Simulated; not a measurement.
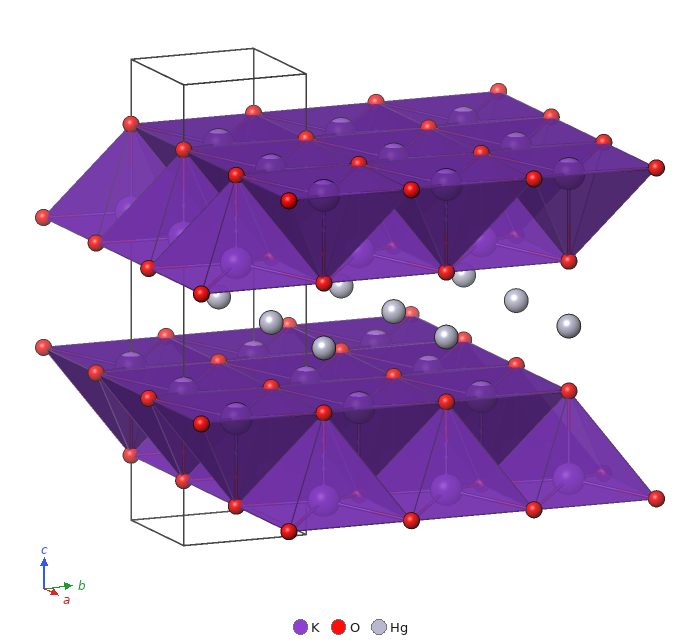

Polyhedra are drawn about K (bonds: K–O below 3.2 Å); other atoms are plain spheres.

System K₂HgO₂ (space group I4/mmm, No. 139); source of the atomic positions: a calculation's input that goes back to an entry of the Crystallography Open Database (an earlier step may have relaxed or displaced it).

Question: What figure surrounds each K atom, and what does it share with the other drawn polyhedra?

Answer: K: KO5 square pyramid, sharing edges with eight neighbours and corners with four neighbours.

Question: How do these polyhedra hang together as a whole?

Answer: They form layers of corner- and edge-sharing square pyramids parallel to (001). Their corner atoms also have Hg as close neighbours (those links are not drawn).

Question: How far apart are the centres of linked polyhedra?

Answer: Centre to centre across a shared edge: 3.57 to 3.93 Å; across a shared corner: 5.56 Å.

Timing: the PBEsol single point behind this (5 atoms in its input) took 13 s (wall time) on one thread (processor not recorded). Launch command: `dft run input.yaml --threads 1 --pin off --max-ram 1228MiB --backend cpu --events-out ev --progress --plain --runs-dir out`. The program was a development build.
